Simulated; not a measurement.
A series of calculations on CoSi2

## 1. Relaxation

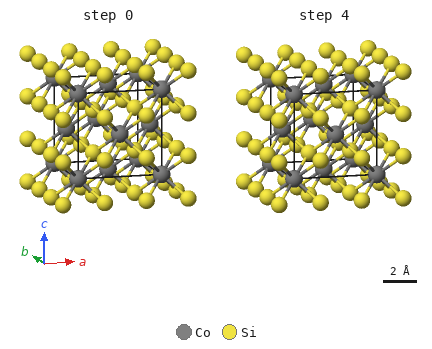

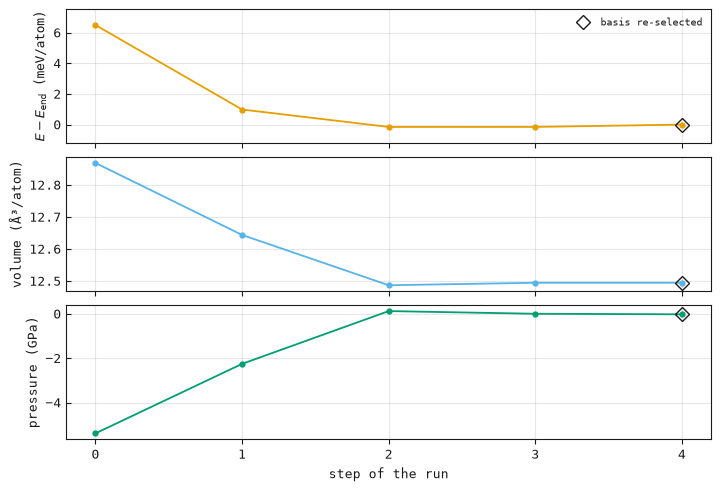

First and last geometry of a relaxation of crystalline CoSi2 (set up in Fm-3m), with the history of the run. The picture is a ball-and-stick view of the conventional cell (4 times the calculation's cell), seen slightly off an axis. Lengths and directions refer to the drawn axes.

All numbers below come from DFT PBEsol, scalar-relativistic, plane waves, PAW.

Input file:
```yaml
crystal:
  lattice:
    - [0.0, 2.6825, 2.6825]
    - [2.6825, 0.0, 2.6825]
    - [2.6825, 2.6825, 0.0]
  atoms:
    - { symbol: Co, position: [0.0, 0.0, 0.0] }
    - { symbol: Si, position: [0.25, 0.25, 0.25] }
    - { symbol: Si, position: [0.75, 0.75, 0.75] }
basis:
  ecutwfc: 420
kpoints:
  mp_grid: { grid: [14, 14, 14] }
hamiltonian:
  xc: pbesol
scf:
  occupations: { method: gaussian, width: 0.1 }
output:
  forces: true
  stress: true
  eigenvalues: true
  write_density: true
  write_potential: true
  elf: true
  volumetric_format: npy
relax:
  adjacent_minimum: "off"
  f_tol: 0.005
  max_steps: 80
  cell: { stress_tol: 0.05 }
```

Command:
```bash
dft run input.yaml --threads 2 --pin off --max-ram 5120MiB --backend cpu --events-out ev --progress --plain --runs-dir out
```

**Read the history and describe the run.**

It converged. No atom moves by more than 0.005 Å relative to the cell. The volume changes by −2.9 %, with a = b = c 5.365 → 5.313 Å (−1.0 %). Among the contacts that change: Co1–Si2 2.323 → 2.300 Å. The space group stays Fm-3m (No. 225). Over 3 accepted moves (4 points after the start) the energy falls by 6.5 meV per atom. All forces vanish by symmetry, so only the cell relaxes. Pressure: −5.39 GPa at the start and −0.02 GPa at the end. The SCF was repeated once at an unchanged geometry on a basis and grid sized afresh for the cell, which shifted the energy by 0.2 meV per atom at most. The run took 4.9 s on 2 threads of AMD EPYC 9R45 96-Core Processor (Zen 5) (shared host), peak memory 0.44 GiB.

```json
{"step": "0", "E − E(0), meV/atom": "0.00", "pressure, GPa": "-5.39", "volume, Å³/atom": "12.869", "note": ""}
{"step": "1", "E − E(0), meV/atom": "-5.51", "pressure, GPa": "-2.26", "volume, Å³/atom": "12.644", "note": ""}
{"step": "2", "E − E(0), meV/atom": "-6.65", "pressure, GPa": "0.12", "volume, Å³/atom": "12.487", "note": ""}
{"step": "3", "E − E(0), meV/atom": "-6.65", "pressure, GPa": "0.00", "volume, Å³/atom": "12.494", "note": ""}
{"step": "4", "E − E(0), meV/atom": "-6.49", "pressure, GPa": "-0.02", "volume, Å³/atom": "12.494", "note": "same geometry, new basis"}
```

Limits of the set-up: an element that often carries a moment was run without spin polarisation.

## 2. Relaxation

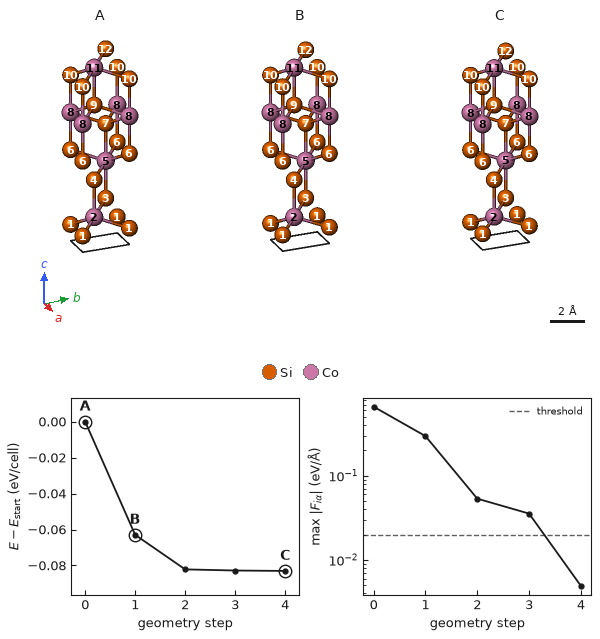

Frames of a relaxation of a slab of composition CoSi2 (cut from the Fm-3m phase), marked on the history of the run. The picture is a ball-and-stick view of the cell of the calculation, outlined in the plane, without the vacuum, seen slightly off an axis.

Case: (1 1 1) slab, atoms relaxed. The slab is the (1 1 1) face of CoSi2.

Method: DFT PBEsol, scalar-relativistic, plane waves, PAW.

The input:
```yaml
crystal:
  lattice:
    - [3.7565103795, 0.0, 0.0]
    - [-1.8782551897, 3.2532334182, 0.0]
    - [0.0, 0.0, 25.7351225838]
  atoms:
    - { symbol: Si, position: [0.0, 0.0, 0.2914305139] }
    - { symbol: Co, position: [0.6666666667, 0.3333333333, 0.3212261548] }
    - { symbol: Si, position: [0.3333333333, 0.6666666667, 0.3510217956] }
    - { symbol: Si, position: [0.6666666667, 0.3333333333, 0.4106130774] }
    - { symbol: Co, position: [0.3333333333, 0.6666666667, 0.4404087183] }
    - { symbol: Si, position: [0.0, 0.0, 0.4702043591] }
    - { symbol: Si, position: [0.3333333333, 0.6666666667, 0.5297956409] }
    - { symbol: Co, position: [0.0, 0.0, 0.5595912817] }
    - { symbol: Si, position: [0.6666666667, 0.3333333333, 0.5893869226] }
    - { symbol: Si, position: [0.0, 0.0, 0.6489782044] }
    - { symbol: Co, position: [0.6666666667, 0.3333333333, 0.6787738452] }
    - { symbol: Si, position: [0.3333333333, 0.6666666667, 0.7085694861] }
basis:
  ecutwfc: 420
kpoints:
  mp_grid: { grid: [9, 9, 1] }
hamiltonian:
  xc: pbesol
scf:
  occupations: { method: gaussian, width: 0.1 }
output:
  forces: true
  eigenvalues: true
  write_density: true
  write_potential: true
  elf: true
  volumetric_format: npy
relax:
  adjacent_minimum: "off"
  f_tol: 0.02
  max_steps: 60
efield:
  axis: 3
  dipole_correction: true
  ramp_width: 0.04
```

Run as
```bash
dft run input.yaml --threads 2 --pin off --max-ram 5120MiB --backend cpu --events-out ev --progress --plain --runs-dir out
```

Q: What happens along the run?

A: After 4 geometry steps the energy has fallen by 83.0 meV per cell of the calculation. Largest force component: 0.66 eV/Å at the start, 0.0049 eV/Å at the end. The largest moves relative to the layer's centre, 0.14 Å, are those of Si1 and Si12. Si12 goes along the normal (−c). By element the largest moves are Si 0.14 Å, Co 0.03 Å. The cell doesn't change. Near-neighbour distances that change, for instance: Co11–Si12 2.300 → 2.267 Å, Co2–Si4 2.300 → 2.276 Å, Co8–Si10 2.300 → 2.308 Å, Co2–Si3 2.300 → 2.295 Å. Among the angles between lasting bonds that change: Co11–Si12–Co11 109.5° → 111.9°. The run took 32 s on 2 threads of AMD EPYC 9R45 96-Core Processor (Zen 5) (shared host), peak memory 0.76 GiB. From step 0 to 1: Si atoms move most (0.06 Å), energy −62.9 meV per cell of the calculation. From step 1 to 4: Si atoms move most (0.07 Å), energy −20.1 meV per cell of the calculation.

| step | E − E(0), meV/atom | largest force component, eV/Å |
| --- | --- | --- |
| 0 | 0.00 | 0.6616 |
| 1 | -5.25 | 0.2959 |
| 2 | -6.85 | 0.0534 |
| 3 | -6.90 | 0.0355 |
| 4 | -6.92 | 0.0049 |

Limits of the set-up: an element that often carries a moment was run without spin polarisation.

## 3. A change

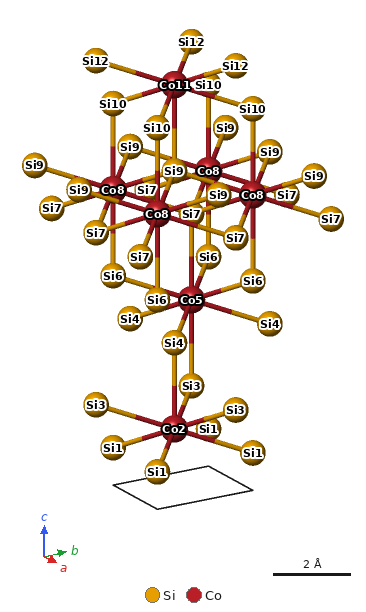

The starting point is a (1 1 1) slab of CoSi$_{2}$ as cut from the relaxed bulk. The picture is a ball-and-stick view of the cell of the calculation, outlined in the plane, without the vacuum, seen slightly off an axis.

All numbers below come from an electronic-structure code, DFT PBEsol, scalar-relativistic, plane waves, PAW. Settings: plane-wave cutoff 420 eV; occupations gaussian; smearing width 0.1 eV; no spin polarisation. The k-mesh is chosen for each cell (9×9×11, 9×9×1).

Now this is done to it. The atoms of the slab are relaxed at the bulk's in-plane cell.

Question: What does the calculation give for the changed structure?

Answer: The surface energy (mean of the two faces) falls from 1.78 to 1.73 J/m². The top spacing, between the Si and Co planes, goes from 0.77 to 0.66 Å (−13.8 %), the bottom one (Si to Co) from 0.77 to 0.66 Å (−13.8 %). The work function of the top face goes from 4.97 to 5.07 eV. The cell doesn't change. The largest moves relative to the layer's centre, 0.14 Å, are those of Si1 and Si12. Si12 goes along the normal (−c). Largest moves by element: Si 0.14 Å, Co 0.03 Å. Among the bonded contacts that change: Co–Si 2.300 → 2.267 to 2.308 Å.

The changed structure in the same view:

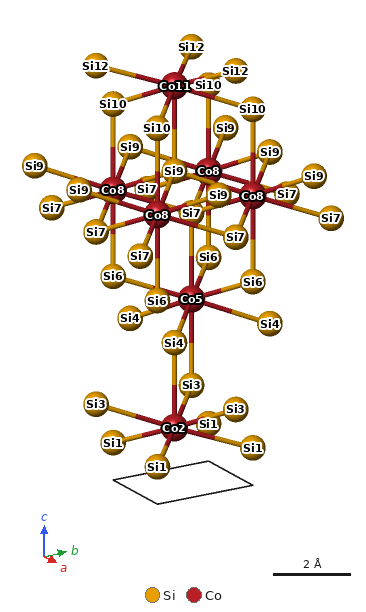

Limits of the set-up: an element that often carries a moment was run without spin polarisation.
